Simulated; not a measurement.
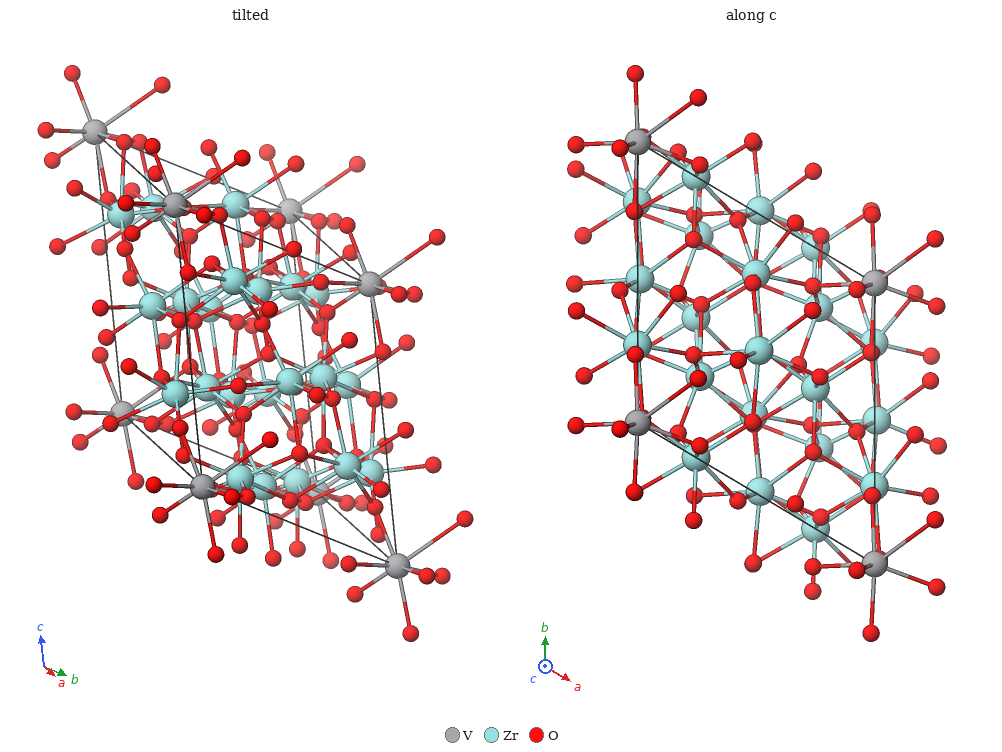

Ball-and-stick representation of a periodic structure, projected slightly off an axis and along the c axis. The frame is the simulation cell; atoms at its boundary are shown with their periodic copies. Some atoms of the next cells are drawn as well. Cell: a = 8.979 Å, b = 8.979 Å, c = 8.979 Å, α = 107.28°, β = 110.35°, γ = 110.81°.

The material is Zr₁₅VO₃₂. All rotations and mirrors are lost; the group is P1. Cell content 15 Zr, 1 V, 32 O; Z = 1. About every V there are seven O at about 2.0 to 2.6 Å. The coordination shell of Zr holds seven O at about 2.0 to 2.4 Å. Some metal-metal contacts may not be counted. The bonds build a three-dimensional framework.

Its origin is a structure listed in the Materials Project, repeated into a supercell with a point defect put in. The atoms were relaxed in a fixed cell with the program, DFT PBE, scalar-relativistic, plane waves, PAW.
